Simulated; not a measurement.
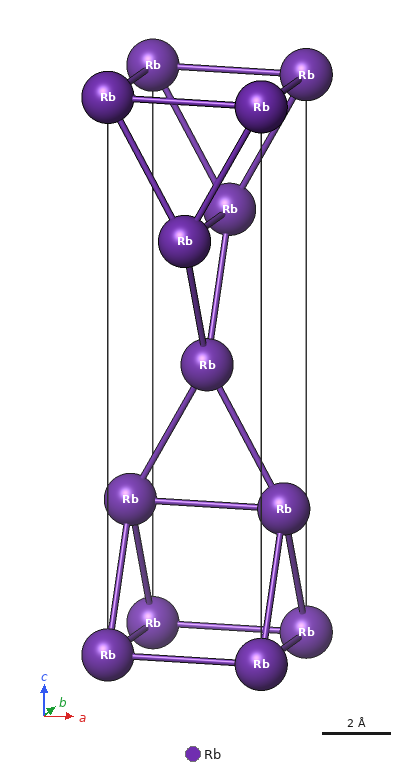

We look at a ball-and-stick model of the crystal slightly off an axis. Atoms at the boundary of the conventional unit cell (the box) are drawn once for each face, edge or corner they touch.

Determine the atoms per cell.

4 (rubidium), counting shared atoms by their share.

What lattice type does the structure have?

Body-centred tetragonal.

Give the space group.

I4_1/amd (No. 141), with Rb on 4a.

Does the bonding give isolated units, chains, sheets or a framework?

The bonds build a three-dimensional framework.

Starting structure: a structure listed in the Materials Project. Earlier steps of the study may have refined or changed the cell and positions. The program was used for an electronic-structure calculation on it.

Timing: the PBE single point behind this (2 atoms in its input) took 51 s of wall time on one thread (processor not recorded). The program was a development build.
